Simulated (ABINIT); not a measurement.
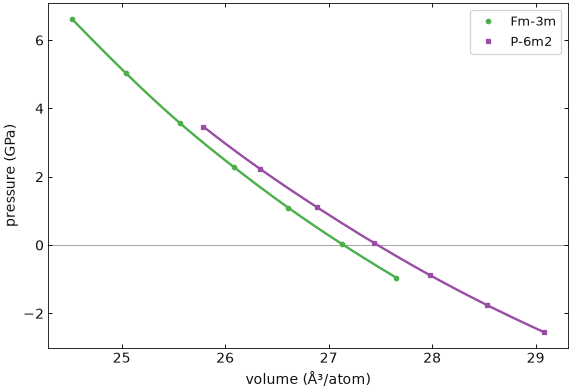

The picture above shows the pressure against volume, with one curve for each structure, for PbS.

Calculation (ABINIT 10.8.3): plane-wave DFT, no spin polarisation; energies at scaled volumes of the given cell, shape and fractions fixed, counted from the fit's minimum, third-order Birch-Murnaghan fit. Level: PBE.

occupations Fermi–Dirac; smearing width 0.05 eV; potentials JTH PAW PBE v2.0; wave cutoff 598.7 eV.

Settings that differ: Fm-3m: k mesh 8×8×8; P-6m2: k mesh 8×8×7.

Tabulate the plotted points.

Fm-3m:
```json
{"volume (Å³/atom)": "24.52", "pressure (GPa)": "6.62"}
{"volume (Å³/atom)": "25.04", "pressure (GPa)": "5.03"}
{"volume (Å³/atom)": "25.56", "pressure (GPa)": "3.57"}
{"volume (Å³/atom)": "26.09", "pressure (GPa)": "2.28"}
{"volume (Å³/atom)": "26.61", "pressure (GPa)": "1.10"}
{"volume (Å³/atom)": "27.13", "pressure (GPa)": "0.03"}
{"volume (Å³/atom)": "27.65", "pressure (GPa)": "-0.95"}
```

P-6m2:
```json
{"volume (Å³/atom)": "25.79", "pressure (GPa)": "3.47"}
{"volume (Å³/atom)": "26.34", "pressure (GPa)": "2.23"}
{"volume (Å³/atom)": "26.89", "pressure (GPa)": "1.11"}
{"volume (Å³/atom)": "27.44", "pressure (GPa)": "0.07"}
{"volume (Å³/atom)": "27.98", "pressure (GPa)": "-0.89"}
{"volume (Å³/atom)": "28.53", "pressure (GPa)": "-1.76"}
{"volume (Å³/atom)": "29.08", "pressure (GPa)": "-2.55"}
```

Note: pressures at fixed basis lie under the slope of the energies; spin-orbit coupling left out, heavy elements.

Of two timed runs behind this (PBE equation of state; inputs of 2 atoms), the shorter took 3 min of wall time and the longer 3.6 min, on one thread of Arm Neoverse V1. Launch command: `abinit run.abi > log 2>&1`. The hosts were shared with other jobs.
